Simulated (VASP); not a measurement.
**Run report: WS$_{2}$, optical-spectrum calculation (part 2 of 4)**

Continued. System: WS$_{2}$ (P-3m1, 12 atoms in the cell). Method: Kohn-Sham DFT of a periodic cell, PBE, VASP PAW PBE potentials, recommended, no spin polarisation (VASP 6.6.1); cutoff 520 eV, 7×7×1 k-mesh, Gaussian smearing of 0.02 eV. The structure derives from a Materials Project entry.

Geometry of the input (Å; fractional positions):
```
3.1831  0.0000  0.0000
-1.5916  2.7567  0.0000
0.0000  0.0000  35.1806
W  0.3333  0.6667  0.5923
W  0.3333  0.6667  0.2234
W  0.6667  0.3333  0.7766
W  0.6667  0.3333  0.4077
S  0.3333  0.6667  0.8211
S  0.3333  0.6667  0.4520
S  0.6667  0.3333  0.6366
S  0.6667  0.3333  0.2677
S  0.3333  0.6667  0.7323
S  0.3333  0.6667  0.3634
S  0.6667  0.3333  0.5480
S  0.6667  0.3333  0.1789
```

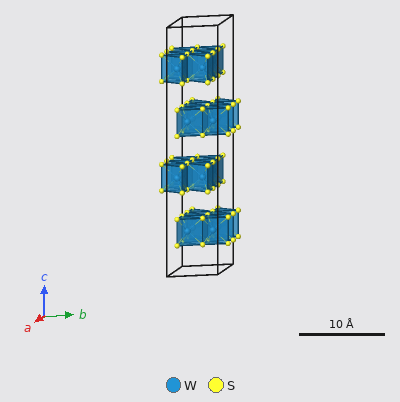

*The input geometry (polyhedral view of the 3 × 2 repeat of the cell, with the vacuum cut short, seen slightly off an axis; polyhedra are completed across the faces of the cell).*

**Parts of OUTCAR, continued**
```
 k-point     2 :       0.1429    0.0000    0.0000
  band No.  band energies     occupation
      1     -71.0660      2.00000
      2     -71.0660      2.00000
      3     -71.0645      2.00000
      4     -71.0645      2.00000
      5     -35.2930      2.00000
      6     -35.2930      2.00000
      7     -35.2924      2.00000
      8     -35.2924      2.00000
      9     -35.2242      2.00000
     10     -35.2242      2.00000
     11     -35.2223      2.00000
     12     -35.2223      2.00000
     13     -35.1752      2.00000
     14     -35.1752      2.00000
     15     -35.1735      2.00000
     16     -35.1734      2.00000
     17     -11.5516      2.00000
     18     -11.5152      2.00000
     19     -11.4748      2.00000
     20     -11.4564      2.00000
     21     -10.1364      2.00000
     22     -10.0806      2.00000
     23     -10.0175      2.00000
     24      -9.9733      2.00000
     25      -3.3175      2.00000
     26      -3.1629      2.00000
     27      -2.9613      2.00000
     28      -2.8006      2.00000
     29      -0.7297      2.00000
     30      -0.7197      2.00000
     31      -0.6936      2.00000
     32      -0.6928      2.00000
     33      -0.3392      2.00000
     34      -0.1318      2.00000
     35       0.0772      2.00000
     36       0.2008      2.00000
     37       0.3560      2.00000
     38       0.3629      2.00000
     39       0.3906      2.00000
     40       0.3908      2.00000
     41       0.8115      2.00000
     42       0.8251      2.00000
     43       0.8478      2.00000
     44       0.8486      2.00000
     45       1.3626      2.00000
     46       1.4671      2.00000
     47       1.6511      2.00000
     48       1.8825      2.00000
     49       2.5537      2.00000
     50       2.7065      2.00000
     51       2.8448      2.00000
     52       2.9188      2.00000
     53       5.3216      0.00000
     54       5.4012      0.00000
     55       5.5169      0.00000
     56       5.6359      0.00000
     57       5.6868      0.00000
     58       5.7034      0.00000
     59       5.7288      0.00000
     60       5.7638      0.00000
     61       5.7948      0.00000
     62       5.8004      0.00000
     63       5.8341      0.00000
     64       5.8464      0.00000

 k-point     3 :       0.2857   -0.0000    0.0000
  band No.  band energies     occupation
      1     -71.0590      2.00000
      2     -71.0590      2.00000
      3     -71.0574      2.00000
      4     -71.0574      2.00000
      5     -35.3652      2.00000
      6     -35.3652      2.00000
      7     -35.3629      2.00000
      8     -35.3629      2.00000
      9     -35.2670      2.00000
     10     -35.2670      2.00000
     11     -35.2665      2.00000
     12     -35.2665      2.00000
     13     -35.2085      2.00000
     14     -35.2085      2.00000
     15     -35.2066      2.00000
     16     -35.2066      2.00000
     17     -10.7178      2.00000
     18     -10.6846      2.00000
     19     -10.6471      2.00000
     20     -10.6304      2.00000
     21      -9.8191      2.00000
     22      -9.7758      2.00000
     23      -9.7304      2.00000
     24      -9.7017      2.00000
     25      -2.7526      2.00000
     26      -2.6590      2.00000
     27      -2.5497      2.00000
     28      -2.4810      2.00000
     29      -1.7879      2.00000
     30      -1.7330      2.00000
     31      -1.6419      2.00000
     32      -1.5333      2.00000
     33      -1.3245      2.00000
     34      -1.2043      2.00000
     35      -1.1207      2.00000
     36      -1.0882      2.00000
     37       0.0333      2.00000
     38       0.0489      2.00000
     39       0.0722      2.00000
     40       0.0740      2.00000
     41       0.9804      2.00000
     42       1.0568      2.00000
     43       1.0760      2.00000
     44       1.0915      2.00000
     45       1.1012      2.00000
     46       1.1035      2.00000
     47       1.2469      2.00000
     48       1.3920      2.00000
     49       1.8528      2.00000
     50       1.8932      2.00000
     51       1.9306      2.00000
     52       1.9504      2.00000
     53       5.1437      0.00000
     54       5.2932      0.00000
     55       5.4448      0.00000
     56       5.4700      0.00000
     57       5.5003      0.00000
     58       5.5019      0.00000
     59       5.5276      0.00000
     60       5.7106      0.00000
     61       6.1980      0.00000
     62       6.3442      0.00000
     63       6.5139      0.00000
     64       6.6350      0.00000

 k-point     4 :       0.4286   -0.0000    0.0000
  band No.  band energies     occupation
      1     -71.0533      2.00000
      2     -71.0533      2.00000
      3     -71.0518      2.00000
      4     -71.0517      2.00000
      5     -35.4759      2.00000
      6     -35.4759      2.00000
      7     -35.4732      2.00000
      8     -35.4732      2.00000
      9     -35.2460      2.00000
     10     -35.2460      2.00000
     11     -35.2457      2.00000
     12     -35.2457      2.00000
     13     -35.2350      2.00000
     14     -35.2350      2.00000
     15     -35.2331      2.00000
     16     -35.2331      2.00000
     17      -9.8829      2.00000
     18      -9.8598      2.00000
     19      -9.8318      2.00000
     20      -9.8234      2.00000
     21      -9.5143      2.00000
     22      -9.4893      2.00000
     23      -9.4667      2.00000
     24      -9.4578      2.00000
     25      -3.4634      2.00000
     26      -3.4183      2.00000
     27      -3.3683      2.00000
     28      -3.3407      2.00000
     29      -2.1523      2.00000
     30      -2.1203      2.00000
     31      -2.0693      2.00000
     32      -2.0268      2.00000
     33      -1.6469      2.00000
     34      -1.5253      2.00000
     35      -1.4017      2.00000
     36      -1.3224      2.00000
     37      -0.4485      2.00000
     38      -0.4317      2.00000
     39      -0.4080      2.00000
     40      -0.4059      2.00000
     41       0.7597      2.00000
     42       0.8101      2.00000
     43       0.8778      2.00000
     44       0.9361      2.00000
     45       1.5452      2.00000
     46       1.5758      2.00000
     47       1.6072      2.00000
     48       1.6193      2.00000
     49       1.8140      2.00000
     50       1.8677      2.00000
     51       1.9234      2.00000
     52       1.9580      2.00000
     53       5.6942      0.00000
     54       5.7069      0.00000
     55       5.7203      0.00000
     56       5.7270      0.00000
     57       5.9237      0.00000
     58       5.9893      0.00000
     59       6.0743      0.00000
     60       6.1509      0.00000
     61       6.7484      0.00000
     62       6.8848      0.00000
     63       7.0745      0.00000
     64       7.2499      0.00000

 k-point     5 :       0.1429    0.1429    0.0000
  band No.  band energies     occupation
      1     -71.0609      2.00000
      2     -71.0609      2.00000
      3     -71.0594      2.00000
      4     -71.0594      2.00000
      5     -35.3175      2.00000
      6     -35.3175      2.00000
      7     -35.3153      2.00000
      8     -35.3153      2.00000
      9     -35.2742      2.00000
     10     -35.2742      2.00000
     11     -35.2737      2.00000
     12     -35.2737      2.00000
     13     -35.2083      2.00000
     14     -35.2083      2.00000
     15     -35.2065      2.00000
     16     -35.2065      2.00000
     17     -10.9668      2.00000
     18     -10.9322      2.00000
     19     -10.8934      2.00000
     20     -10.8758      2.00000
     21      -9.9113      2.00000
     22      -9.8638      2.00000
     23      -9.8126      2.00000
     24      -9.7789      2.00000
     25      -2.7280      2.00000
     26      -2.5899      2.00000
     27      -2.4090      2.00000
     28      -2.2683      2.00000
     29      -1.5806      2.00000
     30      -1.5757      2.00000
     31      -1.5548      2.00000
     32      -1.5513      2.00000
     33      -0.8689      2.00000
     34      -0.7266      2.00000
     35      -0.6143      2.00000
     36      -0.5689      2.00000
     37      -0.3211      2.00000
     38      -0.2689      2.00000
     39      -0.1957      2.00000
     40      -0.1384      2.00000
     41       0.6744      2.00000
     42       0.6826      2.00000
     43       0.7065      2.00000
     44       0.7067      2.00000
     45       1.5237      2.00000
     46       1.5984      2.00000
     47       1.7113      2.00000
     48       1.8302      2.00000
     49       2.1904      2.00000
     50       2.2106      2.00000
     51       2.2222      2.00000
     52       2.2222      2.00000
     53       4.8264      0.00000
     54       4.9659      0.00000
     55       5.1411      0.00000
     56       5.2860      0.00000
     57       5.5494      0.00000
     58       5.5997      0.00000
     59       5.6570      0.00000
     60       5.7320      0.00000
     61       5.7400      0.00000
     62       5.9668      0.00000
     63       6.0042      0.00000
     64       6.0320      0.00000

 k-point     6 :       0.2857    0.1429    0.0000
  band No.  band energies     occupation
      1     -71.0546      2.00000
      2     -71.0546      2.00000
      3     -71.0530      2.00000
      4     -71.0530      2.00000
      5     -35.4252      2.00000
      6     -35.4252      2.00000
      7     -35.4227      2.00000
      8     -35.4227      2.00000
      9     -35.2562      2.00000
     10     -35.2562      2.00000
     11     -35.2543      2.00000
     12     -35.2543      2.00000
     13     -35.2507      2.00000
     14     -35.2507      2.00000
     15     -35.2503      2.00000
     16     -35.2503      2.00000
     17     -10.0998      2.00000
     18     -10.0723      2.00000
     19     -10.0402      2.00000
     20     -10.0278      2.00000
     21      -9.5804      2.00000
     22      -9.5481      2.00000
     23      -9.5173      2.00000
     24      -9.5012      2.00000
     25      -2.9049      2.00000
     26      -2.8590      2.00000
     27      -2.8101      2.00000
     28      -2.7876      2.00000
     29      -1.9155      2.00000
     30      -1.8983      2.00000
     31      -1.8675      2.00000
     32      -1.8528      2.00000
     33      -1.5770      2.00000
     34      -1.4848      2.00000
     35      -1.3748      2.00000
     36      -1.2865      2.00000
     37      -0.7104      2.00000
     38      -0.6067      2.00000
     39      -0.5086      2.00000
     40      -0.4547      2.00000
     41       0.3943      2.00000
     42       0.4197      2.00000
     43       0.4470      2.00000
     44       0.4592      2.00000
     45       1.1452      2.00000
     46       1.1687      2.00000
     47       1.2056      2.00000
     48       1.2429      2.00000
     49       2.0935      2.00000
     50       2.1121      2.00000
     51       2.1294      2.00000
     52       2.1344      2.00000
     53       5.0720      0.00000
     54       5.2078      0.00000
     55       5.3927      0.00000
     56       5.5638      0.00000
     57       5.9720      0.00000
     58       5.9879      0.00000
     59       6.0119      0.00000
     60       6.0392      0.00000
     61       6.2702      0.00000
     62       6.4239      0.00000
     63       6.5945      0.00000
     64       6.7140      0.00000

 k-point     7 :       0.4286    0.1429    0.0000
  band No.  band energies     occupation
      1     -71.0518      2.00000
      2     -71.0518      2.00000
      3     -71.0502      2.00000
      4     -71.0502      2.00000
      5     -35.4718      2.00000
      6     -35.4718      2.00000
      7     -35.4692      2.00000
      8     -35.4692      2.00000
      9     -35.2781      2.00000
     10     -35.2781      2.00000
     11     -35.2761      2.00000
     12     -35.2761      2.00000
     13     -35.2402      2.00000
     14     -35.2402      2.00000
     15     -35.2399      2.00000
     16     -35.2399      2.00000
     17      -9.6271      2.00000
     18      -9.6105      2.00000
     19      -9.5873      2.00000
     20      -9.5834      2.00000
     21      -9.4018      2.00000
     22      -9.3848      2.00000
     23      -9.3685      2.00000
     24      -9.3658      2.00000
     25      -3.3094      2.00000
     26      -3.2673      2.00000
     27      -3.2210      2.00000
     28      -3.1959      2.00000
     29      -2.4403      2.00000
     30      -2.4384      2.00000
     31      -2.4155      2.00000
     32      -2.4149      2.00000
     33      -1.5587      2.00000
     34      -1.4697      2.00000
     35      -1.3599      2.00000
     36      -1.2784      2.00000
     37      -0.5933      2.00000
     38      -0.5280      2.00000
     39      -0.4744      2.00000
     40      -0.4516      2.00000
     41       0.3536      2.00000
     42       0.3917      2.00000
     43       0.4301      2.00000
     44       0.4508      2.00000
     45       0.7391      2.00000
     46       0.7814      2.00000
     47       0.8460      2.00000
     48       0.9030      2.00000
     49       2.3766      2.00000
     50       2.4204      2.00000
     51       2.4662      2.00000
     52       2.4932      2.00000
     53       5.5443      0.00000
     54       5.5676      0.00000
     55       5.5915      0.00000
     56       5.6047      0.00000
     57       6.3638      0.00000
     58       6.3938      0.00000
     59       6.4348      0.00000
     60       6.4689      0.00000
     61       6.7314      0.00000
     62       6.8641      0.00000
     63       7.0272      0.00000
     64       7.1483      0.00000

 k-point     8 :       0.2857    0.2857    0.0000
  band No.  band energies     occupation
      1     -71.0511      2.00000
      2     -71.0511      2.00000
      3     -71.0495      2.00000
      4     -71.0495      2.00000
      5     -35.4296      2.00000
      6     -35.4296      2.00000
      7     -35.4270      2.00000
      8     -35.4270      2.00000
      9     -35.3386      2.00000
     10     -35.3386      2.00000
     11     -35.3364      2.00000
     12     -35.3364      2.00000
     13     -35.2377      2.00000
     14     -35.2377      2.00000
     15     -35.2374      2.00000
     16     -35.2374      2.00000
     17      -9.5255      2.00000
     18      -9.5112      2.00000
     19      -9.4893      2.00000
     20      -9.4863      2.00000
     21      -9.3410      2.00000
     22      -9.3250      2.00000
     23      -9.3091      2.00000
     24      -9.3069      2.00000
     25      -2.7128      2.00000
     26      -2.7078      2.00000
     27      -2.7029      2.00000
     28      -2.6630      2.00000
     29      -2.6581      2.00000
     30      -2.6562      2.00000
     31      -2.6433      2.00000
     32      -2.6369      2.00000
     33      -1.2851      2.00000
     34      -1.2763      2.00000
     35      -1.2500      2.00000
     36      -1.2398      2.00000
     37      -0.9374      2.00000
     38      -0.8936      2.00000
     39      -0.8218      2.00000
     40      -0.7425      2.00000
     41      -0.5571      2.00000
     42      -0.4388      2.00000
     43      -0.3510      2.00000
     44      -0.3245      2.00000
     45       0.6915      2.00000
     46       0.7200      2.00000
     47       0.7798      2.00000
     48       0.8388      2.00000
     49       2.6190      2.00000
     50       2.6480      2.00000
     51       2.6788      2.00000
     52       2.6969      2.00000
     53       5.0771      0.00000
     54       5.1010      0.00000
     55       5.1247      0.00000
     56       5.1350      0.00000
     57       6.0829      0.00000
     58       6.2313      0.00000
     59       6.4160      0.00000
     60       6.5698      0.00000
     61       6.5869      0.00000
     62       6.7416      0.00000
     63       6.7651      0.00000
     64       6.8090      0.00000
 [bands above 64 left out]

------------------------ aborting loop because EDIFF is reached ----------------------------------------

  FORCE on cell =-STRESS in cart. coord.  units (eV):
  Direction    XX          YY          ZZ          XY          YZ          ZX
  --------------------------------------------------------------------------------------
  -------------------------------------------------------------------------------------
  Total        1.6535570      1.6535570      3.4369776     -0.0000000     -0.0000000      0.0000000
  in kB        8.5820231      8.5820231     17.8380429     -0.0000000     -0.0000000      0.0000000
  external PRESSURE =      11.6673630 kB  Pullay stress =       0.0000000 kB

 VOLUME and BASIS-vectors are now :
 -----------------------------------------------------------------------------
  energy-cutoff  :      520.00
  volume of cell :      308.70
      direct lattice vectors                 reciprocal lattice vectors
     3.183122554  0.000000000  0.000000000     0.314156927  0.181378586  0.000000000
    -1.591561277  2.756664995  0.000000000     0.000000000  0.362757173  0.000000000
     0.000000000  0.000000000 35.180558210     0.000000000  0.000000000  0.028424791

 POSITION                                       TOTAL-FORCE (eV/Angst)
 -----------------------------------------------------------------------------------
     -0.00000      1.83778     20.83803         0.000000     -0.000000     -0.020934
     -0.00000      1.83778      7.85934         0.000000     -0.000000     -0.134990
      1.59156      0.91889     27.32122        -0.000000      0.000000      0.134990
      1.59156      0.91889     14.34253        -0.000000      0.000000      0.020934
     -0.00000      1.83778     28.88850        -0.000000      0.000000      0.121248
     -0.00000      1.83778     15.90245        -0.000000      0.000000      0.214050
      1.59156      0.91889     22.39668        -0.000000      0.000000      0.233267
      1.59156      0.91889      9.41931         0.000000     -0.000000      0.195448
     -0.00000      1.83778     25.76125        -0.000000      0.000000     -0.195448
     -0.00000      1.83778     12.78387        -0.000000      0.000000     -0.233267
      1.59156      0.91889     19.27811         0.000000     -0.000000     -0.214050
      1.59156      0.91889      6.29206        -0.000000     -0.000000     -0.121248
 -----------------------------------------------------------------------------------
    total drift:                                0.000000     -0.000000      0.000000

  FREE ENERGIE OF THE ION-ELECTRON SYSTEM (eV)
  ---------------------------------------------------
  free  energy   TOTEN  =       -94.6610044746 eV

  energy  without entropy=      -94.6610044746  energy(sigma->0) =      -94.66100447
```

Time and hardware: the VASP run behind this (12 atoms in its input) took 4.7 min (wall time) on one MPI rank of Intel Xeon Platinum 8488C (Sapphire Rapids). Launch command: `mpirun -np 1 vasp_std > vasp.out`. The host was shared, so the time is rough.
